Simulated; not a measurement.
# PbO$_{2}$: what the fields show

Input file:

```
crystal:
  lattice:
    - [4.947, 0.0, 0.0]
    - [0.0, 5.951, 0.0]
    - [0.0, 0.0, 5.497]
  atoms:
    - { symbol: Pb, position: [0.0, 0.178, 0.25] }
    - { symbol: Pb, position: [0.5, 0.322, 0.75] }
    - { symbol: Pb, position: [0.0, 0.822, 0.75] }
    - { symbol: Pb, position: [0.5, 0.678, 0.25] }
    - { symbol: O, position: [0.276, 0.41, 0.425] }
    - { symbol: O, position: [0.224, 0.09, 0.925] }
    - { symbol: O, position: [0.776, 0.09, 0.575] }
    - { symbol: O, position: [0.724, 0.41, 0.075] }
    - { symbol: O, position: [0.724, 0.59, 0.575] }
    - { symbol: O, position: [0.776, 0.91, 0.075] }
    - { symbol: O, position: [0.224, 0.91, 0.425] }
    - { symbol: O, position: [0.276, 0.59, 0.925] }
kpoints:
  mp_grid: { grid: [7, 6, 6] }
scf:
  occupations: { method: fermi_dirac, width: 0.05 }
hamiltonian:
  xc: r2scan
  pseudopotentials: { kind: paw }
output:
  forces: true
  stress: true
  populations: true
  efg: { quadrupole_moments_barn: { O: -0.02558 }, contact_densities: true }
  write_density: true
  write_potential: true
  elf: true
  volumetric_format: npy
relax:
  f_tol: 0.02
  max_steps: 60
```

Launched as:

```sh
dft run input.yaml --threads 1 --pin off --max-ram 3072MiB --backend cpu --events-out ev --progress --plain --runs-dir out
```

Below, planes, directions and counts refer to the conventional cell (a = 4.95 Å, b = 5.95 Å, c = 5.50 Å, α = 90.00°, β = 90.00°, γ = 90.00°).

The fields are those of the relaxed geometry.

Space group Pbcn; computed pressure about 2 GPa in this cell.

Level of theory: DFT, r2SCAN, plane-wave PAW, default files, scalar-relativistic.

The density is the valence pseudo-density of a PAW calculation; it isn't the true density close to the nuclei.

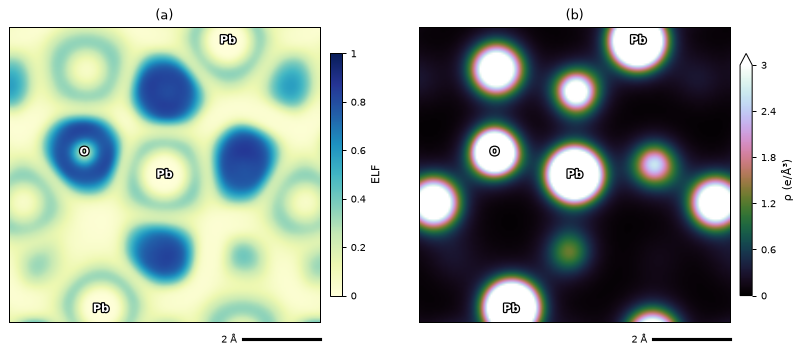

Figure 1. (a) electron localisation function; (b) valence electron density on the (111) plane of the conventional cell.

Q: What does the map show?

A: The plane passes through Pb and O nuclei.
Atoms just off the plane (Pb, 0.5 Å away and O, 0.4 Å away) can leave unmarked features too.
Pb–O (2.17 Å): ρ is about 0.61 e/Å³ halfway; the ELF peaks at about 0.80 in the valence shell of O, 0.6 Å from its nucleus, and drops to about 0.20 between the two atoms.
Between the atoms the lowest density in this plane is 0.04 e/Å³.
The ELF also peaks beside O, away from the bonds: lone-pair regions.

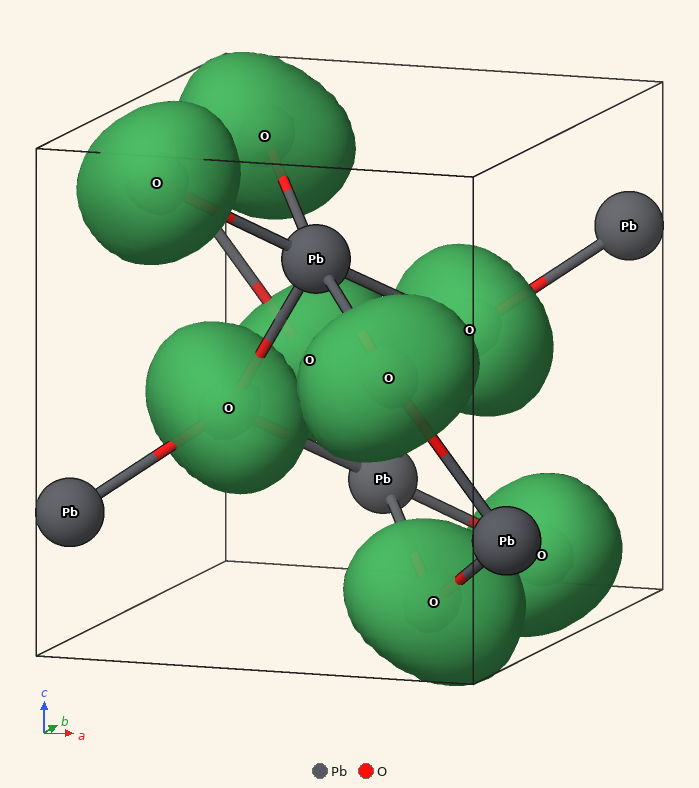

Figure 2. Isosurface of the electron localisation function at 0.65 (green), seen slightly off an axis. Core shells and regions of very low density are left out. Sticks mark near contacts.

Q: Describe the localisation domains.

A: At this value the surface marks out eight regions wrapped around O (the valence shell of each), counted in one cell of 12 atoms. Regions shared between cells count once.


Pb–O (2.12 Å): the ELF peaks at about 0.80 in the valence shell of O, 0.6 Å from its nucleus, and drops to about 0.25 between the two atoms.

Run time: the run behind this (12 atoms in its input) took 7.4 min of wall time on one thread of Arm Neoverse V2, with a peak memory of 1.4 GiB. The host was shared with other jobs. The program was a development build.
